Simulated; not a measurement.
Consider RbAu.

Input file:

```
crystal:
  lattice:
    - [4.336779674, 1.0841949185, 1.0841949185]
    - [1.0841949185, 4.336779674, 1.0841949185]
    - [1.0841949185, 1.0841949185, 4.336779674]
  atoms:
    - { symbol: Rb, position: [0.5, 0.5, 0.5] }
    - { symbol: Au, position: [0.0, 0.0, 0.0] }
basis:
  ecutwfc: 420
kpoints:
  mp_grid: { grid: [10, 10, 10] }
hamiltonian:
  xc: lda
scf:
  occupations: { method: gaussian, width: 0.03 }
output:
  forces: true
  stress: true
  eigenvalues: true
  write_density: true
  write_potential: true
  elf: true
  volumetric_format: npy
```

Run with:

```sh
dft run input.yaml --threads 1 --pin off --max-ram 1228MiB --backend cpu --events-out ev --progress --plain --runs-dir out
```

Below, planes, directions and counts refer to the conventional cell (a = 6.51 Å, b = 6.51 Å, c = 6.51 Å, α = 90.00°, β = 90.00°, γ = 90.00°).

Space group Fm-3m.

Computed with DFT LDA, scalar-relativistic, plane waves, PAW.

What will maps of the valence pseudo-density and electron localisation function show?

Rb–Au (3.25 Å): ρ at the midpoint is about 0.12 e/Å³; the ELF is about 0.10 at the midpoint; no shared electron pair shows on this line.

Does the calculation make it a metal, or give it a gap?

It is gapped, with a Kohn–Sham gap of 1.7 eV on the k-point mesh, an upper bound to the gap of this method.

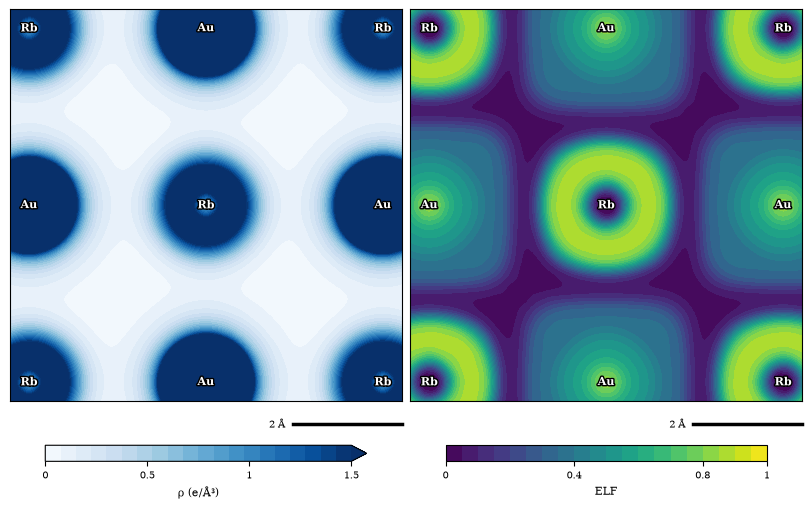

Computed valence pseudo-density and electron localisation function on the (001) plane of the conventional cell, in this order. 

Core electrons are frozen (PAW), and the valence fields are smoothed inside the atomic spheres.

Timing: the LDA single point behind this (2 atoms in its input) took 1.7 s on one thread (processor not recorded). The program was a development build.
